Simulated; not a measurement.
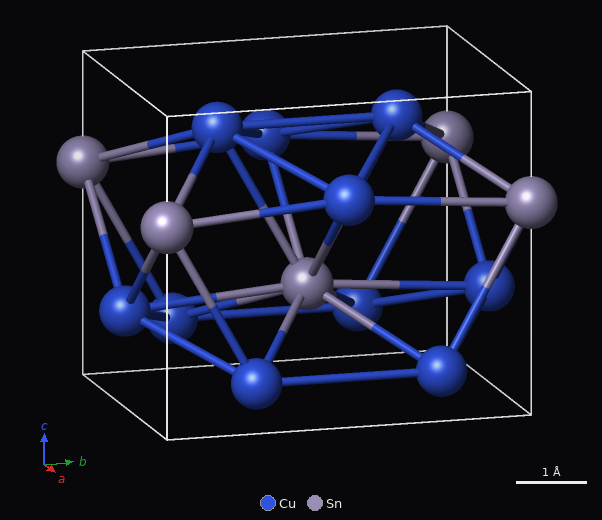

A ball-and-stick rendering, viewed slightly off an axis. The edges of the simulation cell are marked.

Input used:
```yaml
crystal:
  lattice:
    - [4.269623782, 0.0, 0.0]
    - [0.0, 5.4822185227, 0.0]
    - [0.0, 0.0, 4.7964627446]
  atoms:
    - { symbol: Cu, position: [0.5, 0.0, 0.2975123872] }
    - { symbol: Cu, position: [0.0, 0.5, 0.7024876128] }
    - { symbol: Cu, position: [0.0, 0.2461781162, 0.1546196198] }
    - { symbol: Cu, position: [0.0, 0.7538218838, 0.1546196198] }
    - { symbol: Cu, position: [0.5, 0.7461781162, 0.8453803802] }
    - { symbol: Cu, position: [0.5, 0.2538218838, 0.8453803802] }
    - { symbol: Sn, position: [0.0, 0.0, 0.6567332229] }
    - { symbol: Sn, position: [0.5, 0.5, 0.3432667771] }
basis:
  ecutwfc: 500
kpoints:
  mp_grid: { grid: [8, 8, 8] }
  band_path:
    path:
      - [[0.0, 0.0, 0.0], [0.5, 0.0, 0.0], [0.5, 0.5, 0.0], [0.0, 0.5, 0.0], [0.0, 0.0, 0.0], [0.0, 0.0, 0.5], [0.5, 0.0, 0.5], [0.5, 0.5, 0.5], [0.0, 0.5, 0.5], [0.0, 0.0, 0.5]]
      - [[0.5, 0.0, 0.0], [0.5, 0.0, 0.5]]
      - [[0.0, 0.5, 0.0], [0.0, 0.5, 0.5]]
      - [[0.5, 0.5, 0.0], [0.5, 0.5, 0.5]]
    npoints: 14
hamiltonian:
  xc: r2scan
scf:
  occupations: { method: gaussian, width: 0.1 }
  n_extra_bands: 20
output:
  forces: true
  stress: true
  eigenvalues: true
  populations: true
  dos: { projected: true, de: 0.02, nscf_kmesh: { grid: [12, 12, 12] } }
  bader: true
  write_density: true
  write_potential: true
  elf: true
  volumetric_format: npy
```
Run as:
```sh
dft run input.yaml --threads 2 --pin off --max-ram 5120MiB --backend cpu --events-out ev --progress --plain --runs-dir out
```

Results below were computed with DFT r2SCAN, scalar-relativistic, plane waves, PAW; the settings were a kinetic-energy cutoff of 500 eV, k-grid 8×8×8, Gaussian smearing of 0.1 eV, no spin polarisation.

> How charged are the atoms, by the Bader scheme?

Cu -0.08 e; Sn +0.23 e. Little charge moves, as in a metallic or covalent solid.

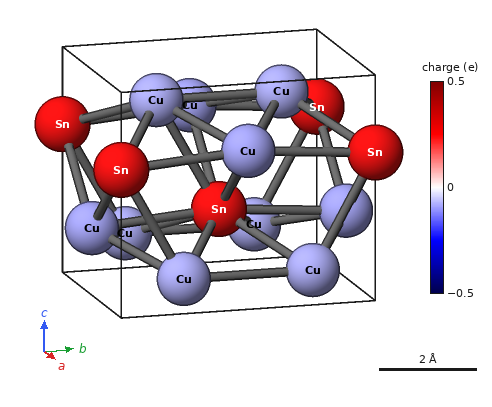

The atoms coloured by those charges.

Origin of the cell: a structure as deposited in the Crystallography Open Database. Earlier steps of the study, as a rule a relaxation of our own, may have changed the cell and positions, so they can lie some per cent off the listed ones. It went into a calculation with the program.

Run time: the r2SCAN single point behind this (8 atoms in its input) took 6.6 min of wall time on 2 threads of Arm Neoverse V1, with a peak memory of 2.6 GiB. The host was shared, so the time is rough. The program was a development build.
